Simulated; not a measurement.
# Two runs on HfS3

System: HfS3 (8 atoms in the cell).
Method of run 1: DFT LDA, scalar-relativistic, plane waves, PAW, no spin polarisation.

The structure derives from a Materials Project entry. Text and figures count atoms from 1; the logs count them from 0 in places.

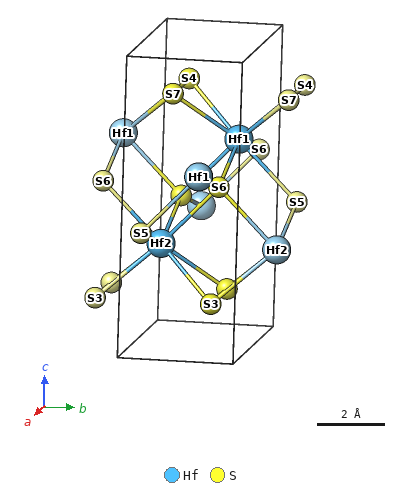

Figure 1. The structure as given in the input (ball-and-stick view of the cell of the calculation, seen slightly off an axis; neighbours outside the cell are drawn fainter; atoms are numbered from 1 in the order of the input). An atom can appear more than once, as a periodic image. Near neighbours in the periodic cell (some may lie outside the picture): Hf has 8 S at 2.58 to 2.72 Å; S has 2 Hf at 2.59 Å and 1 S at 2.07 Å; S has 4 Hf at 2.58 to 2.72 Å.

The input, run 1:
```yaml
crystal:
  lattice:
    - [5.1340115123, 0.0, 0.0]
    - [0.0, 3.59888445, 0.0]
    - [-1.205881944, 0.0, 9.0894540011]
  atoms:
    - { symbol: Hf, position: [0.28558485, 0.75, 0.65135954] }
    - { symbol: Hf, position: [0.71441515, 0.25, 0.34864046] }
    - { symbol: S, position: [0.87572904, 0.75, 0.17818478] }
    - { symbol: S, position: [0.12427096, 0.25, 0.82181522] }
    - { symbol: S, position: [0.23770236, 0.25, 0.44809899] }
    - { symbol: S, position: [0.76229764, 0.75, 0.55190101] }
    - { symbol: S, position: [0.52715722, 0.25, 0.82195145] }
    - { symbol: S, position: [0.47284278, 0.75, 0.17804855] }
basis:
  ecutwfc: 420
kpoints:
  mp_grid: { grid: [6, 8, 4] }
hamiltonian:
  xc: lda
scf:
  occupations: { method: gaussian, width: 0.02 }
output:
  forces: true
  stress: true
  eigenvalues: true
relax:
  adjacent_minimum: "off"
  f_tol: 0.01
  max_steps: 60
  cell: { stress_tol: 0.05 }
```

Command:
```bash
dft run input.yaml --threads 2 --pin off --max-ram 5120MiB --backend cpu --events-out ev --progress --plain --runs-dir out
```

Hardware: 2 threads of Intel Xeon @ 2.50GHz (Skylake/Cascade Lake), 189 GiB of memory available, shared host.

Output, shortened to warnings, some set-up lines, iterations and results (run 1):
```
Basis set: ecut = 420 eV, 3297 PW (Γ)
Symmetry: 4 space group operations
k-points: 70 of 192
Initial density: superposition of atomic densities (neutral atoms: chi_scale 0, normalization atom), corrected by the library's trained network
[...]
SCF iter   1: F=—  HF=-36180.899824 eV  |F-HF|=—  |Δ(HF+E_count)|=         —  Δρ=7.85e-3  dr2=2.11e-1  ethr=1.77e-3  ⟨swp⟩=6.3  Hψ=14483  notcnv=0  defer=2
SCF iter   2: F=—  HF=-36180.865870 eV  |F-HF|=—  |Δ(HF+E_count)|=   3.40e-2  Δρ=3.32e-3  dr2=1.17e-2  ethr=2.40e-4  ⟨swp⟩=3.0  Hψ=5022  notcnv=0  defer=201
SCF iter   3: F=—  HF=-36180.863577 eV  |F-HF|=—  |Δ(HF+E_count)|=   2.29e-3  Δρ=1.53e-3  dr2=2.91e-3  ethr=1.33e-5  ⟨swp⟩=2.0  Hψ=6260  notcnv=0  defer=201
SCF iter   4: F=—  HF=-36180.863022 eV  |F-HF|=—  |Δ(HF+E_count)|=   5.56e-4  Δρ=6.17e-4  dr2=5.24e-4  ethr=3.30e-6  ⟨swp⟩=2.0  Hψ=6503  notcnv=0  defer=201
SCF iter   5: F=—  HF=-36180.862941 eV  |F-HF|=—  |Δ(HF+E_count)|=   8.11e-5  Δρ=1.31e-4  dr2=3.46e-5  ethr=5.95e-7  ⟨swp⟩=2.7  Hψ=6968  notcnv=0  defer=201
[... 57 lines ...]
SCF iter   4: F=—  HF=-36181.031108 eV  |F-HF|=—  |Δ(HF+E_count)|=   3.07e-8  Δρ=6.51e-6  dr2=1.35e-8  ethr=2.07e-10  ⟨swp⟩=3.0  Hψ=7653  notcnv=0
SCF iter   5: F=—  HF=-36181.031108 eV  |F-HF|=—  |Δ(HF+E_count)|=   3.43e-9  Δρ=1.05e-6  dr2=3.39e-10  ethr=1.53e-11  ⟨swp⟩=2.0  Hψ=6727  notcnv=0
SCF iter   6: F=-36181.031108 eV  HF=-36181.031108 eV  |F-HF|=2.18e-11  |Δ(HF+E_count)|=  2.84e-10  Δρ=1.77e-7  dr2=2.35e-11  ethr=1.00e-12  ⟨swp⟩=4.1  Hψ=13287  notcnv=0
SCF 8 converged in 6 iterations: F = -36181.031108 eV  dr2 = 2.35e-11
relax step   8: F+E_penalty+E_count = -36181.03110756 eV  Δ(F+E_penalty+E_count) = +1.566e-3 eV  max|allowed force component| = 7.120e-4 eV/Å  Δτ_max = 0.0000 Å  P = -0.002 …
basis re-selected at this cell: Δ(F+E_penalty+E_count) = +1.566e-3 eV, ΔP = -0.002 GPa vs the last step (what re-selecting the basis moved, of the pressure what is left beyond the Pulay correction that the steps carried, after the strain that the cell walked since its last selection, with what the …
SCF converged after 6 iterations
Free energy (F): -36181.031108 eV
Harris-Foulkes:  -36181.031108 eV  (|F-HF|=2.18e-11)
Internal energy: -36181.031108 eV  (E = F + TS)
E sigma→0 (E₀):  -36181.031108 eV
Fermi energy:    10.364985 eV
--- Per-component energies (eV) ---
  E_band       = -302.866536
  E_kinetic    = 1495.361179
  E_local      = -17109.626229  (includes V_loc(G=0)·N_el)
  E_nonlocal   = -2286.825450
  E_hartree    = 7930.767239
  E_xc         = -1175.809715
  E_vxc        = -1063.852631  (∫ρ·V_xc dr)
  E_paw        = -16782.808668  (= ΣΔE_a)
  E_vpaw       = 2800.542089  (= ΣTr[D̂ρ^β])
  E_aug_tail   = 0.000006  (compensation charges beyond the density's cutoff)
  E_ewald      = -8257.923139
  E_core_change = 5.833670  (= ΣΔE_core)
  E_smearing   = -0.000000  (= −TS)
  E_closure    = 0.000000  (closes the sum)
  Σ components = -36181.031108   (vs F -36181.031108, Δ=0.00e0)
--- Forces (eV/Å), atoms counted from 1 ---
  atom   1  Hf    -0.00056103    -0.00000000    -0.00011849
  atom   2  Hf     0.00056103     0.00000000     0.00011849
  atom   3  S      0.00071198     0.00000000    -0.00044143
  atom   4  S     -0.00071198    -0.00000000     0.00044143
  atom   5  S      0.00002776    -0.00000000     0.00027250
  atom   6  S     -0.00002776     0.00000000    -0.00027250
  atom   7  S      0.00056801     0.00000000    -0.00025964
  atom   8  S     -0.00056801    -0.00000000     0.00025964
  max |Σ_I F_I| component: 0.00e0 eV/Å
--- Stress (GPa, compression-positive) ---
        0.001300      -0.000000      -0.005363
       -0.000000      -0.001651       0.000000
       -0.005363       0.000000      -0.004907
  P = ⅓ Tr σ = -0.0018 GPa (-0.018 kbar)
--- Relaxed structure (7 steps of the walk, 7 accepted, 1 SCFs on fresh bases) ---
[...]
```

The input of run 2 differs as follows (lines with − go, lines with + come):
```diff
-  ecutwfc: 420
+  ecutwfc: 500
-  xc: lda
+  xc: r2scan
```

Predict how the results change.

The total energies belong to different methods, so their difference says nothing on which is more stable or more accurate. The gap on the mesh goes from 0.77 to 1.48 eV. The volume per atom goes from 19.21 to 21.22 Å³. The functional changes from LDA to r2SCAN. The SCF takes 32 iterations over all geometry steps against 51.

Output, shortened to warnings, some set-up lines, iterations and results (run 2):
```
Basis set: ecut = 500 eV, 4285 PW (Γ), exchange–correlation on 160×108×288 points (64 copies of the dense FFT grid, shifted against one another)
Symmetry: 4 space group operations
k-points: 70 of 192
Initial density: superposition of atomic densities (neutral atoms: chi_scale 0, normalization atom), corrected by the library's trained network
[...]
SCF iter   1: F=—  HF=-36911.877805 eV  |F-HF|=—  |Δ(HF+E_count)|=         —  Δρ=6.97e-3  dr2=6.16e-2  dr2_τ=1.65e-1  ethr=1.77e-3  ⟨swp⟩=6.2  Hψ=14856  notcnv=0
SCF iter   2: F=—  HF=-36911.988769 eV  |F-HF|=—  |Δ(HF+E_count)|=   1.11e-1  Δρ=4.20e-3  dr2=3.17e-2  dr2_τ=2.26e-3  ethr=7.00e-5  ⟨swp⟩=2.8  Hψ=7963  notcnv=0  defer=230
SCF iter   3: F=—  HF=-36911.986254 eV  |F-HF|=—  |Δ(HF+E_count)|=   2.52e-3  Δρ=2.54e-3  dr2=7.59e-3  dr2_τ=6.74e-4  ethr=3.60e-5  ⟨swp⟩=2.7  Hψ=6350  notcnv=0  defer=230
SCF iter   4: F=—  HF=-36911.988387 eV  |F-HF|=—  |Δ(HF+E_count)|=   2.13e-3  Δρ=1.11e-3  dr2=1.77e-3  dr2_τ=7.47e-5  ethr=8.62e-6  ⟨swp⟩=3.0  Hψ=6763  notcnv=0  defer=230
SCF iter   5: F=—  HF=-36911.988707 eV  |F-HF|=—  |Δ(HF+E_count)|=   3.20e-4  Δρ=2.20e-4  dr2=7.20e-5  dr2_τ=3.50e-6  ethr=2.01e-6  ⟨swp⟩=2.0  Hψ=4705  notcnv=0  defer=230
[... 32 lines ...]
SCF iter   4: F=—  HF=-36911.993166 eV  |F-HF|=—  |Δ(HF+E_count)|=   6.74e-9  Δρ=4.93e-7  dr2=4.52e-10  dr2_τ=9.17e-11  ethr=5.23e-12  ⟨swp⟩=2.0  Hψ=6594  notcnv=0
SCF iter   5: F=—  HF=-36911.993166 eV  |F-HF|=—  |Δ(HF+E_count)|=    0.00e0  Δρ=2.72e-7  dr2=9.09e-11  dr2_τ=1.81e-11  ethr=1.00e-12  ⟨swp⟩=2.1  Hψ=6613  notcnv=0
SCF iter   6: F=-36911.993166 eV  HF=-36911.993166 eV  |F-HF|=7.28e-12  |Δ(HF+E_count)|=  7.28e-11  Δρ=9.74e-8  dr2=1.70e-11  dr2_τ=2.31e-12  ethr=1.00e-12  ⟨swp⟩=4.1  …
SCF 5 converged in 6 iterations: F = -36911.993166 eV  dr2 = 1.70e-11
relax step   5: F+E_penalty+E_count = -36911.99316630 eV  Δ(F+E_penalty+E_count) = -2.139e-4 eV  max|allowed force component| = 3.894e-3 eV/Å  Δτ_max = 0.0000 Å  P = -0.001 …
basis re-selected at this cell: Δ(F+E_penalty+E_count) = -2.139e-4 eV, ΔP = +0.001 GPa vs the last step (what re-selecting the basis moved, of the pressure what is left beyond the Pulay correction that the steps carried, after the strain that the cell walked since its last selection, with what the …
SCF converged after 6 iterations
Free energy (F): -36911.993166 eV
Harris-Foulkes:  -36911.993166 eV  (|F-HF|=7.28e-12)
Internal energy: -36911.993166 eV  (E = F + TS)
E sigma→0 (E₀):  -36911.993166 eV
Fermi energy:    9.089354 eV
--- Per-component energies (eV) ---
  E_band       = -472.410709
  E_kinetic    = 1483.193073
  E_local      = -18292.157372  (includes V_loc(G=0)·N_el)
  E_nonlocal   = -2326.793092
  E_hartree    = 8470.425994
  E_xc         = -1117.077063
  E_vxc        = -1153.034863  (∫ρ·V_xc dr)
  E_paw        = -17557.642992  (= ΣΔE_a)
  E_vpaw       = 2820.380636  (= ΣTr[D̂ρ^β])
  E_aug_tail   = 0.000004  (compensation charges beyond the density's cutoff)
  E_vtau       = 55.148741  (kinetic-family band-sum trace: ∫τ·v_τ [+ j·A + Jᵃ·Aᵃ] dr)
  E_ewald      = -7571.926160
  E_core_change = -0.015557  (= ΣΔE_core)
  E_smearing   = -0.000000  (= −TS)
  E_closure    = -0.000000  (closes the sum)
  Σ components = -36911.993166   (vs F -36911.993166, Δ=0.00e0)
--- Forces (eV/Å), atoms counted from 1 ---
  atom   1  Hf    -0.00128188     0.00000000    -0.00193998
  atom   2  Hf     0.00128188    -0.00000000     0.00193998
  atom   3  S     -0.00142664    -0.00000000    -0.00041140
  atom   4  S      0.00142664     0.00000000     0.00041140
  atom   5  S      0.00017603     0.00000000    -0.00389448
  atom   6  S     -0.00017603    -0.00000000     0.00389448
  atom   7  S     -0.00112796    -0.00000000     0.00143065
  atom   8  S      0.00112796     0.00000000    -0.00143065
  max |Σ_I F_I| component: 0.00e0 eV/Å
--- Stress (GPa, compression-positive) ---
       -0.025986       0.000000       0.001309
        0.000000       0.023778      -0.000000
        0.001309      -0.000000      -0.001639
  P = ⅓ Tr σ = -0.0013 GPa (-0.013 kbar)
--- Relaxed structure (4 steps of the walk, 4 accepted, 1 SCFs on fresh bases) ---
  F+E_penalty+E_count = -36911.99316630 eV   max|allowed force component| = 3.894e-3 eV/Å   (the final SCF, on the basis selected at the relaxed cell)
  cell:  # Å, volume = 169.7701 Å³
[...]
```

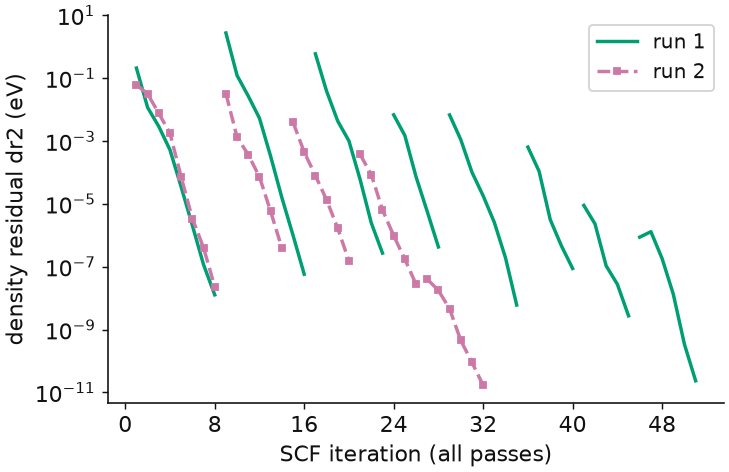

Figure 2. Convergence of the two runs: density residual dr2 against the SCF iteration. A break in a curve parts two SCF passes. Run 1 takes 51 iterations in all, and run 2 takes 32.

The two runs side by side:

```csv
quantity,run 1,run 2
outcome,converged,converged
free energy per atom (eV),−4522.6289,−4613.9991
gap on the mesh (eV),0.77,1.48
pressure (GPa),0.00,0.00
volume per atom (Å³),19.21,21.22
largest force (eV/Å),0.001,0.004
SCF iterations,51,32
irreducible k-points,70,70
wall time (shared host),5 min,5.8 min
```

For both runs: Spin–orbit coupling is left out, which matters for Hf.
